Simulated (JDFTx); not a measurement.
**Geometry relaxation of Ga (part 1 of 3)**

System: Ga (2 atoms in the cell).
Method: Kohn-Sham DFT of a periodic cell, SCAN, SG15-PBE-1.2, no spin polarisation (JDFTx 1.7.0 (patched build)).

The structure derives from an entry of the Crystallography Open Database.

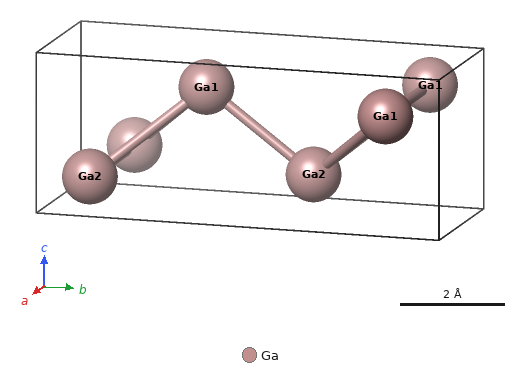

**Figure 1.** The input geometry (ball-and-stick view of the cell 2 times as large as that of the calculation, set on its symmetry axes, seen slightly off an axis; atoms are numbered from 1 in the order of the input). An atom can appear more than once, as a periodic image. Near neighbours in the periodic cell (some may lie outside the picture): Ga has 8 Ga at 2.68 to 2.90 Å.

### Results in brief

```tsv
quantity	value
outcome	converged
space group (tolerance 0.01 Å)	Cmcm (63)
electrons treated	26
free energy	−3546.7356 eV
Fermi energy	12.881 eV
gap on the k-point mesh	none (metallic)
pressure	0.00 GPa
final volume	33.33 Å³
largest force (length of the vector) at the end	under 0.001 eV/Å
final cell	a = 3.811 Å, b = 3.811 Å, c = 3.086 Å, α = 90.00°, β = 90.00°, γ = 131.97°
hardware	1 thread of Intel Xeon (Granite Rapids), 32 GiB of memory available, shared host
wall time	7.3 min
peak memory	0.2 GiB
```

### Remarks

Settings chosen away from the usual ones: functional set to SCAN. The settings depart from the standard set-up of this series, which can bear on the numbers. Points of doubt noted for this run: coarse mesh; metagga forces on grid.

### Input
```
lattice \
    2.7401028807     2.7401028807     0.0000000000 \
   -7.6817366966     7.6817366966     0.0000000000 \
    0.0000000000     0.0000000000     5.9904318151
coords-type Lattice
ion Ga     0.1330000000     0.8670000000     0.7500000000 1
ion Ga     0.8670000000     0.1330000000     0.2500000000 1

ion-species pseudo/Ga.upf
elec-cutoff 40 320
elec-ex-corr mgga-x-scan mgga-c-scan
kpoint-folding 2 2 2
elec-smearing Fermi 0.0018374661
elec-n-bands 19
electronic-SCF nIterations 100 energyDiffThreshold 1e-09
electronic-minimize nIterations 30 energyDiffThreshold 1e-7
forces-output-coords Cartesian
lattice-minimize nIterations 40 energyDiffThreshold 1e-6

dump-name run.$VAR
dump End Ecomponents EigStats BandEigs Kpoints Forces Stress ElecDensity KEdensity
```

Launched with:
```bash
jdftx -c 1 -i Ga.in -o Ga.out
```

### What the program printed
```
*************** JDFTx 1.7.0 (patched build) ***************

Input parsed successfully to the following command list (including defaults):
[... the input with its defaults ...]

---------- Setting up symmetries ----------

Non-trivial transmission matrix:
[   0   0   1  ]
[   0   1   1  ]
[  -1   0   0  ]
with reduced lattice vectors:
[      0.000000      2.740103      5.480206  ]
[      0.000000      7.681737      0.000000  ]
[     -5.990432      0.000000      0.000000  ]

Found 8 point-group symmetries of the bravais lattice
Found 8 space-group symmetries with basis
Applied RMS atom displacement 0 bohrs to make symmetries exact.

---------- Initializing the Grid ----------
R =
[       2.7401       2.7401            0  ]
[     -7.68174      7.68174            0  ]
[            0            0      5.99043  ]
unit cell volume = 252.182
G =
[    1.14652  -0.408969          0  ]
[    1.14652   0.408969         -0  ]
[         -0          0    1.04887  ]
Minimum fftbox size, Smin = [  68  68  52  ]
Chosen fftbox size, S = [  70  70  54  ]

---------- Initializing tighter grid for wavefunction operations ----------
R =
[       2.7401       2.7401            0  ]
[     -7.68174      7.68174            0  ]
[            0            0      5.99043  ]
unit cell volume = 252.182
G =
[    1.14652  -0.408969          0  ]
[    1.14652   0.408969         -0  ]
[         -0          0    1.04887  ]
Minimum fftbox size, Smin = [  48  48  36  ]
Chosen fftbox size, S = [  48  48  36  ]

---------- Exchange Correlation functional ----------
Initialized LibXC exchange functional 'SCAN exchange of Sun, Ruzsinszky, and Perdew'
Initialized LibXC correlation functional 'SCAN correlation of Sun, Ruzsinszky, and Perdew'

---------- Setting up pseudopotentials ----------
Width of ionic core gaussian charges (only for fluid interactions / plotting) set to 0

Reading pseudopotential file 'pseudo/Ga.upf':
  'Ga' pseudopotential, 'PBE' functional
  Generated using ONCVPSP code by D. R. Hamann
  13 valence electrons, 0 orbitals, 6 projectors, 602 radial grid points, with lMax = 2
  Core radius for overlap checks: 2.11 bohrs.

Initialized 1 species with 2 total atoms.

Folded 1 k-points by 2x2x2 to 8 k-points.

---------- Setting up k-points, bands, fillings ----------
Reduced to 6 k-points under symmetry.
Computing the number of bands and number of electrons
Calculating initial fillings.
nElectrons:  26.000000   nBands: 19   nStates: 6

----- Setting up reduced wavefunction bases (one per k-point) -----
average nbasis = 3042.875 , ideal nbasis = 3047.182

---------- Setting up ewald sum ----------
Optimum gaussian width for ewald sums = 2.245484 bohr.
Real space sum over 1859 unit cells with max indices [  6  6  5  ]
Reciprocal space sum over 2925 terms with max indices [  7  7  6  ]

---------- Allocating electronic variables ----------
Initializing wave functions:  (No orbitals for LCAO)  bandwidth-limited random numbers

--------- Lattice Minimization ---------

Setting the auxilliary hamiltonian equal to the subspace hamiltonian.

-------- Electronic minimization -----------
Will mix electronic and kinetic density at each iteration.
	FillingsUpdate:  mu: +1.257652016  nElectrons: 26.000000
	FillingsUpdate:  mu: -0.589938289  nElectrons: 26.000000
SCF: Cycle:  0   F: -104.421206039814408   dF: -2.623e+01   |Residual|: 8.838e+00   |deigs|: 1.639e+00
	FillingsUpdate:  mu: -0.180125514  nElectrons: 26.000000
SCF: Cycle:  1   F: -122.126921323275326   dF: -1.771e+01   |Residual|: 2.022e+01   |deigs|: 6.850e-01
	FillingsUpdate:  mu: -0.802986347  nElectrons: 26.000000
SCF: Cycle:  2   F: -111.517857272811781   dF: +1.061e+01   |Residual|: 4.162e+01   |deigs|: 1.244e+00
	FillingsUpdate:  mu: -2.263056548  nElectrons: 26.000000
SCF: Cycle:  3   F: +226.418604789330686   dF: +3.379e+02   |Residual|: 1.746e+02   |deigs|: 1.193e+02
	FillingsUpdate:  mu: -0.338845378  nElectrons: 26.000000
SCF: Cycle:  4   F: -119.171453179680626   dF: -3.456e+02   |Residual|: 4.597e+01   |deigs|: 1.199e+02
	FillingsUpdate:  mu: -0.665648866  nElectrons: 26.000000
SCF: Cycle:  5   F: -104.551494995993266   dF: +1.462e+01   |Residual|: 5.620e+01   |deigs|: 7.521e-01
	FillingsUpdate:  mu: -2.620140616  nElectrons: 26.000000
SCF: Cycle:  6   F: +240.527095326981481   dF: +3.451e+02   |Residual|: 1.543e+02   |deigs|: 1.244e+02
	FillingsUpdate:  mu: -0.413417053  nElectrons: 26.000000
SCF: Cycle:  7   F: -114.939881498682439   dF: -3.555e+02   |Residual|: 4.924e+01   |deigs|: 1.248e+02
	FillingsUpdate:  mu: -0.502185209  nElectrons: 26.000000
SCF: Cycle:  8   F: -116.299703771671176   dF: -1.360e+00   |Residual|: 5.034e+01   |deigs|: 2.718e-01
	FillingsUpdate:  mu: -2.964469397  nElectrons: 26.000000
SCF: Cycle:  9   F: +241.934739930403083   dF: +3.582e+02   |Residual|: 1.719e+02   |deigs|: 1.353e+03
	FillingsUpdate:  mu: -3.431922957  nElectrons: 26.000000
SCF: Cycle: 10   F: +252.604300608361484   dF: +1.067e+01   |Residual|: 1.671e+02   |deigs|: 5.001e+03
	FillingsUpdate:  mu: +1.093084772  nElectrons: 26.000000
SCF: Cycle: 11   F: -123.892861748948548   dF: -3.765e+02   |Residual|: 3.398e+01   |deigs|: 5.961e+03
	FillingsUpdate:  mu: -0.175361543  nElectrons: 26.000000
SCF: Cycle: 12   F: +368.299233529366177   dF: +4.922e+02   |Residual|: 1.453e+02   |deigs|: 3.342e+03
	FillingsUpdate:  mu: +0.705002019  nElectrons: 26.000000
SCF: Cycle: 13   F: +134.174333250811458   dF: -2.341e+02   |Residual|: 5.898e+01   |deigs|: 3.284e+03
	FillingsUpdate:  mu: -0.890487292  nElectrons: 26.000000
SCF: Cycle: 14   F: +210.972457968312028   dF: +7.680e+01   |Residual|: 6.268e+01   |deigs|: 4.422e+01
	FillingsUpdate:  mu: +0.106834217  nElectrons: 26.000000
SCF: Cycle: 15   F: +386.267053410781273   dF: +1.753e+02   |Residual|: 1.377e+02   |deigs|: 1.000e+04
	FillingsUpdate:  mu: -1.125007239  nElectrons: 26.000000
SCF: Cycle: 16   F: +522.240934207548321   dF: +1.360e+02   |Residual|: 1.834e+02   |deigs|: 1.314e+05
	FillingsUpdate:  mu: +1.075083957  nElectrons: 26.000000
SCF: Cycle: 17   F: +152.428236895830707   dF: -3.698e+02   |Residual|: 7.831e+01   |deigs|: 1.387e+05
	FillingsUpdate:  mu: +0.809006300  nElectrons: 26.000000
SCF: Cycle: 18   F: +334.536198927691828   dF: +1.821e+02   |Residual|: 1.345e+02   |deigs|: 1.578e+04
	FillingsUpdate:  mu: +1.379870505  nElectrons: 26.000000
SCF: Cycle: 19   F: -112.629179418602860   dF: -4.472e+02   |Residual|: 8.770e+00   |deigs|: 1.580e+04
	FillingsUpdate:  mu: +0.523146329  nElectrons: 26.000000
SCF: Cycle: 20   F: -122.827122918295856   dF: -1.020e+01   |Residual|: 9.513e+00   |deigs|: 7.570e-01
	FillingsUpdate:  mu: +0.322608084  nElectrons: 26.000000
SCF: Cycle: 21   F: -128.051556513381655   dF: -5.224e+00   |Residual|: 1.236e+01   |deigs|: 3.247e-01
	FillingsUpdate:  mu: +0.320959403  nElectrons: 26.000000
SCF: Cycle: 22   F: -129.435997103948637   dF: -1.384e+00   |Residual|: 1.439e+01   |deigs|: 1.523e-01
	FillingsUpdate:  mu: +0.314353670  nElectrons: 26.000000
SCF: Cycle: 23   F: -129.134532476794476   dF: +3.015e-01   |Residual|: 1.777e+01   |deigs|: 1.155e-01
	FillingsUpdate:  mu: -0.377111361  nElectrons: 26.000000
SCF: Cycle: 24   F: +47.582770698183957   dF: +1.767e+02   |Residual|: 3.968e+01   |deigs|: 3.240e+01
	FillingsUpdate:  mu: +0.754800915  nElectrons: 26.000000
SCF: Cycle: 25   F: -128.307979653778375   dF: -1.759e+02   |Residual|: 1.566e+01   |deigs|: 3.248e+01
	FillingsUpdate:  mu: +0.377634790  nElectrons: 26.000000
SCF: Cycle: 26   F: -129.948378228618509   dF: -1.640e+00   |Residual|: 7.458e+00   |deigs|: 4.394e-01
	FillingsUpdate:  mu: +0.358213435  nElectrons: 26.000000
SCF: Cycle: 27   F: -130.217135933317536   dF: -2.688e-01   |Residual|: 5.343e+00   |deigs|: 8.506e-02
	FillingsUpdate:  mu: +0.363757144  nElectrons: 26.000000
SCF: Cycle: 28   F: -130.200156473109161   dF: +1.698e-02   |Residual|: 4.920e+00   |deigs|: 2.745e-02
	FillingsUpdate:  mu: +0.359880253  nElectrons: 26.000000
SCF: Cycle: 29   F: -130.261974639775389   dF: -6.182e-02   |Residual|: 2.779e+00   |deigs|: 4.854e-02
	FillingsUpdate:  mu: +0.352884023  nElectrons: 26.000000
SCF: Cycle: 30   F: -130.294508483683387   dF: -3.253e-02   |Residual|: 1.239e+00   |deigs|: 3.714e-02
	FillingsUpdate:  mu: +0.347623860  nElectrons: 26.000000
SCF: Cycle: 31   F: -130.292916565585415   dF: +1.592e-03   |Residual|: 1.259e+00   |deigs|: 6.381e-03
	FillingsUpdate:  mu: +0.338561148  nElectrons: 26.000000
SCF: Cycle: 32   F: -130.294519415019465   dF: -1.603e-03   |Residual|: 1.227e+00   |deigs|: 4.159e-03
	FillingsUpdate:  mu: +0.336592752  nElectrons: 26.000000
SCF: Cycle: 33   F: -130.297296640730565   dF: -2.777e-03   |Residual|: 1.158e+00   |deigs|: 4.437e-03
	FillingsUpdate:  mu: +0.337809372  nElectrons: 26.000000
SCF: Cycle: 34   F: -130.298871194871481   dF: -1.575e-03   |Residual|: 1.110e+00   |deigs|: 1.365e-03
	FillingsUpdate:  mu: +0.351397451  nElectrons: 26.000000
SCF: Cycle: 35   F: -130.301512594174284   dF: -2.641e-03   |Residual|: 4.947e-01   |deigs|: 4.491e-02
	FillingsUpdate:  mu: +0.347380305  nElectrons: 26.000000
SCF: Cycle: 36   F: -130.306303869454581   dF: -4.791e-03   |Residual|: 2.436e-01   |deigs|: 9.895e-03
	FillingsUpdate:  mu: +0.341305144  nElectrons: 26.000000
SCF: Cycle: 37   F: -130.306519738928785   dF: -2.159e-04   |Residual|: 4.465e-02   |deigs|: 7.031e-03
	FillingsUpdate:  mu: +0.338685443  nElectrons: 26.000000
SCF: Cycle: 38   F: -130.307596939258417   dF: -1.077e-03   |Residual|: 4.237e-02   |deigs|: 3.110e-03
	FillingsUpdate:  mu: +0.337791002  nElectrons: 26.000000
SCF: Cycle: 39   F: -130.307892676954793   dF: -2.957e-04   |Residual|: 1.052e-02   |deigs|: 1.212e-03
	FillingsUpdate:  mu: +0.336737339  nElectrons: 26.000000
SCF: Cycle: 40   F: -130.308046505417593   dF: -1.538e-04   |Residual|: 6.896e-03   |deigs|: 6.319e-04
	FillingsUpdate:  mu: +0.336625394  nElectrons: 26.000000
SCF: Cycle: 41   F: -130.308056036538829   dF: -9.531e-06   |Residual|: 3.573e-03   |deigs|: 2.288e-04
	FillingsUpdate:  mu: +0.336508930  nElectrons: 26.000000
SCF: Cycle: 42   F: -130.308056945369657   dF: -9.088e-07   |Residual|: 1.047e-03   |deigs|: 1.775e-04
	FillingsUpdate:  mu: +0.336490208  nElectrons: 26.000000
SCF: Cycle: 43   F: -130.308058115687771   dF: -1.170e-06   |Residual|: 1.217e-03   |deigs|: 7.255e-05
	FillingsUpdate:  mu: +0.336463361  nElectrons: 26.000000
SCF: Cycle: 44   F: -130.308058129354151   dF: -1.367e-08   |Residual|: 7.462e-04   |deigs|: 3.022e-05
	FillingsUpdate:  mu: +0.336495118  nElectrons: 26.000000
SCF: Cycle: 45   F: -130.308058363769732   dF: -2.344e-07   |Residual|: 3.967e-04   |deigs|: 2.239e-05
	FillingsUpdate:  mu: +0.336492467  nElectrons: 26.000000
SCF: Cycle: 46   F: -130.308058375052127   dF: -1.128e-08   |Residual|: 1.677e-04   |deigs|: 1.667e-05
	FillingsUpdate:  mu: +0.336494959  nElectrons: 26.000000
SCF: Cycle: 47   F: -130.308058376656390   dF: -1.604e-09   |Residual|: 4.927e-05   |deigs|: 8.137e-06
	FillingsUpdate:  mu: +0.336489655  nElectrons: 26.000000
SCF: Cycle: 48   F: -130.308058381540576   dF: -4.884e-09   |Residual|: 6.108e-05   |deigs|: 3.350e-06
	FillingsUpdate:  mu: +0.336489112  nElectrons: 26.000000
SCF: Cycle: 49   F: -130.308058381806148   dF: -2.656e-10   |Residual|: 1.164e-05   |deigs|: 8.243e-07
	FillingsUpdate:  mu: +0.336488636  nElectrons: 26.000000
SCF: Cycle: 50   F: -130.308058381888799   dF: -8.265e-11   |Residual|: 5.824e-06   |deigs|: 3.106e-07
SCF: Converged (|Delta E|<1.000000e-09 for 2 iters).

Setting wave functions to eigenvectors of Hamiltonian
# Lattice vectors:
R =
[       2.7401       2.7401            0  ]
[     -7.68174      7.68174            0  ]
[            0            0      5.99043  ]
unit cell volume = 252.182

# Strain tensor in Cartesian coordinates:
[            0            0            0  ]
[            0            0            0  ]
[            0            0            0  ]

# Stress tensor in Cartesian coordinates [Eh/a0^3]:
[ -0.000293507            0            0  ]
[            0  0.000441927            0  ]
[            0            0  0.000306573  ]

# Ionic positions in lattice coordinates:
ion Ga   0.133000000000000   0.867000000000000   0.750000000000000 1
ion Ga   0.867000000000000   0.133000000000000   0.250000000000000 1

# Forces in Cartesian coordinates:
force Ga  -0.000000000000000  -0.018680846063417   0.000000000000000 1
force Ga  -0.000000000000000   0.018680846063417   0.000000000000000 1

# Energy components:
   Eewald =      -96.3907045274194729
       EH =       38.6336849381459544
     Eloc =      -90.8357332066440790
      Enl =      -84.7304482598453035
      Exc =      -16.9656367914798984
       KE =      119.9819178238172981
-------------------------------------
     Etot =     -130.3069200234255050
       TS =        0.0011383584633042
-------------------------------------
        F =     -130.3080583818887987

LatticeMinimize: Iter:   0  F: -130.308058381888799  |grad|_K:  3.600e-02

-------- Electronic minimization -----------
Will mix electronic and kinetic density at each iteration.
	FillingsUpdate:  mu: +0.336488636  nElectrons: 26.000000
	FillingsUpdate:  mu: +0.334848080  nElectrons: 26.000000
SCF: Cycle:  0   F: -130.244957691018300   dF: -1.472e-01   |Residual|: 1.155e+00   |deigs|: 8.557e-03
	FillingsUpdate:  mu: +0.340655803  nElectrons: 26.000000
SCF: Cycle:  1   F: -130.306136030897136   dF: -6.118e-02   |Residual|: 3.864e-01   |deigs|: 7.123e-03
	FillingsUpdate:  mu: +0.342416950  nElectrons: 26.000000
[... 14 further cycles ...]
SCF: Cycle: 16   F: -130.309387628109363   dF: -5.844e-10   |Residual|: 7.870e-05   |deigs|: 5.401e-06
	FillingsUpdate:  mu: +0.337419780  nElectrons: 26.000000
SCF: Cycle: 17   F: -130.309387628268155   dF: -1.588e-10   |Residual|: 1.507e-05   |deigs|: 4.412e-06
SCF: Converged (|Delta E|<1.000000e-09 for 2 iters).

Setting wave functions to eigenvectors of Hamiltonian
LatticeMinimize: 	Wolfe criterion not satisfied: alpha: 1  (E-E0)/|gdotd0|: -1.02557  gdotd/gdotd0: 1.06319 (taking cubic step)
```
